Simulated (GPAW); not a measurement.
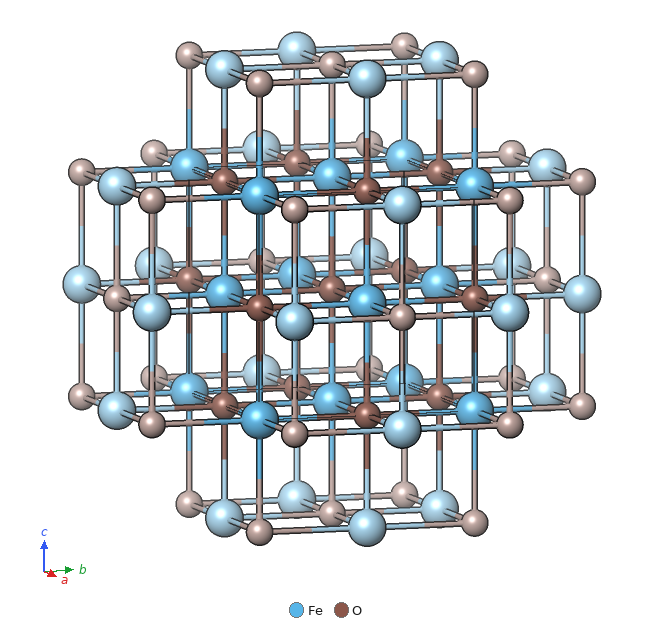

FeO, rock salt (NaCl type), space group Fm-3m (No. 225), a = 4.311 Å, b = 4.311 Å, c = 4.311 Å, α = 90.00°, β = 90.00°, γ = 90.00°. A ball-and-stick rendering, viewed slightly off an axis. One conventional unit cell is framed, with atoms on its boundary repeated. Bonded neighbours in the next cells are drawn too, in fainter colours. This one geometry was run with five functionals. The cell is a structure as deposited in the Crystallography Open Database.

Alike in all runs: GPAW 26.7.0; potentials PAW data sets generated in the run's folder for this functional; cutoff 800 eV; k mesh 9 × 9 × 9 on the run's cell of 2 atoms; occupations fermi-dirac, width 0.05 eV; collinear spin, ferromagnetic start; no spin-orbit coupling. All runs are metallic. Five further levels, run on potentials with other valence shells, are left out.

| level | pressure (GPa) |
| --- | --- |
| LDA | ? |
| PW91 | 0.1 |
| PBEint | -4.0 |
| PBEsol | -7.0 |
| SOGGA | -7.4 |

What does LDA give?

Pressure -15.4 GPa. That is the lowest pressure of all.

Order the levels by the equilibrium volume that these pressures point to, smallest first.

LDA (-15.4 GPa), SOGGA (-7.4 GPa), PBEsol (-7.0 GPa), PBEint (-4.0 GPa), PW91 (0.1 GPa). A higher pressure at one volume points to a larger equilibrium volume, as long as the bulk moduli are alike; rows a few tenths of a GPa apart can't be told apart.

Caveat: semilocal functionals without U can turn such compounds, often antiferromagnetic insulators, into metals; a cell with one magnetic atom can't hold antiferromagnetic order, which such compounds often take.

Wall times with 2 atoms in the input: SOGGA band structure, 33 s; PBEint band structure, 42 s; PW91 band structure, 51 s; PBEsol band structure, 58 s; LDA band structure, 68 s. They ran on one thread of Arm Neoverse V1 or Intel Xeon Platinum 8488C (Sapphire Rapids). The times give a sense of scale, and aren't a controlled comparison. The hosts were shared with other jobs.
